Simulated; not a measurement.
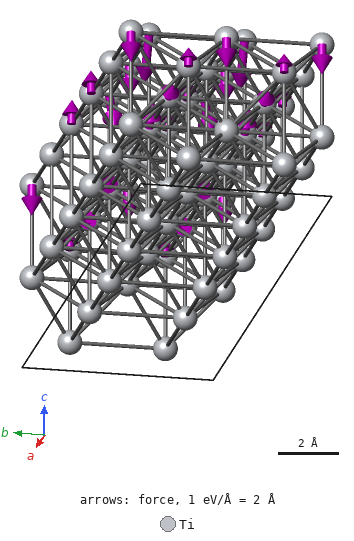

Starting geometry of a slab of composition Ti (cut from the Im-3m phase) with the computed forces as purple arrows. The picture is a ball-and-stick view of the 1 × 2 repeat of the cell, outlined in the plane, without the vacuum (origin shifted), seen from a free direction.

Case: stripe over 3 of 6 cells, two steps. 12 atoms are held fixed.

Theory: DFT PBE, scalar-relativistic, plane waves, PAW.

The input:
```yaml
crystal:
  lattice:
    - [19.533033156, 0.0, 0.0]
    - [0.0, 3.255505526, 0.0]
    - [0.0, 0.0, 18.511011052]
  atoms:
    - { symbol: Ti, position: [0.0, 0.0, 0.081032851] }
    - { symbol: Ti, position: [0.0833333333, 0.5, 0.168967149] }
    - { symbol: Ti, position: [0.1666666667, 0.0, 0.081032851] }
    - { symbol: Ti, position: [0.25, 0.5, 0.168967149] }
    - { symbol: Ti, position: [0.3333333333, 0.0, 0.081032851] }
    - { symbol: Ti, position: [0.4166666667, 0.5, 0.168967149] }
    - { symbol: Ti, position: [0.5, 0.0, 0.081032851] }
    - { symbol: Ti, position: [0.5833333333, 0.5, 0.168967149] }
    - { symbol: Ti, position: [0.6666666667, 0.0, 0.081032851] }
    - { symbol: Ti, position: [0.75, 0.5, 0.168967149] }
    - { symbol: Ti, position: [0.8333333333, 0.0, 0.081032851] }
    - { symbol: Ti, position: [0.9166666667, 0.5, 0.168967149] }
    - { symbol: Ti, position: [0.0, 0.0, 0.2569014471] }
    - { symbol: Ti, position: [0.0833333333, 0.5, 0.3448357451] }
    - { symbol: Ti, position: [0.1666666667, 0.0, 0.2569014471] }
    - { symbol: Ti, position: [0.25, 0.5, 0.3448357451] }
    - { symbol: Ti, position: [0.3333333333, 0.0, 0.2569014471] }
    - { symbol: Ti, position: [0.4166666667, 0.5, 0.3448357451] }
    - { symbol: Ti, position: [0.5, 0.0, 0.2569014471] }
    - { symbol: Ti, position: [0.5833333333, 0.5, 0.3448357451] }
    - { symbol: Ti, position: [0.6666666667, 0.0, 0.2569014471] }
    - { symbol: Ti, position: [0.75, 0.5, 0.3448357451] }
    - { symbol: Ti, position: [0.8333333333, 0.0, 0.2569014471] }
    - { symbol: Ti, position: [0.9166666667, 0.5, 0.3448357451] }
    - { symbol: Ti, position: [0.0, 0.0, 0.4327700432] }
    - { symbol: Ti, position: [0.1666666667, 0.0, 0.4327700432] }
    - { symbol: Ti, position: [0.3333333333, 0.0, 0.4327700432] }
basis:
  ecutwfc: 420
kpoints:
  mp_grid: { grid: [2, 10, 1] }
hamiltonian:
  xc: pbe
scf:
  occupations: { method: gaussian, width: 0.1 }
output:
  forces: true
  eigenvalues: true
  populations: true
  write_density: true
  write_potential: true
  elf: true
  volumetric_format: npy
relax:
  adjacent_minimum: "off"
  f_tol: 0.02
  max_steps: 45
  constraints: [{ sites: [0, 1, 2, 3, 4, 5, 6, 7, 8, 9, 10, 11] }]
efield:
  axis: 3
  dipole_correction: true
  ramp_width: 0.04
```

Run as
```bash
dft run input.yaml --threads 4 --pin off --max-ram 11264MiB --backend cpu --events-out ev --progress --plain --runs-dir out
```

Is this structure relaxed? If not, where do the atoms go?

Answer. It isn't relaxed: the largest force vector, on Ti atoms, is 0.84 eV/Å. The final displacements follow the starting forces only in part (cosine between the two patterns 0.47). The atom that moves furthest is Ti26 (0.51 Å along the normal (−c)). The lattice vectors keep their values. Among the contacts that change: Ti13–Ti25 3.256 → 2.836 Å, Ti2–Ti14 3.256 → 2.853 Å, Ti15–Ti26 3.256 → 2.881 Å, Ti13–Ti15 3.256 → 3.523 Å. Over 8 accepted moves (10 points after the start) the energy falls by 0.703 eV per cell of the calculation. Largest force component left free by the constraints: 0.73 eV/Å at the start, 0.0065 eV/Å at the end. The line search rejected the trial steps at points 5, 8 of the run, counted from 0. The run took 9 min on 4 threads of Intel(R) Xeon(R) 6975P-C (Granite Rapids) (shared host), peak memory 5 GiB.
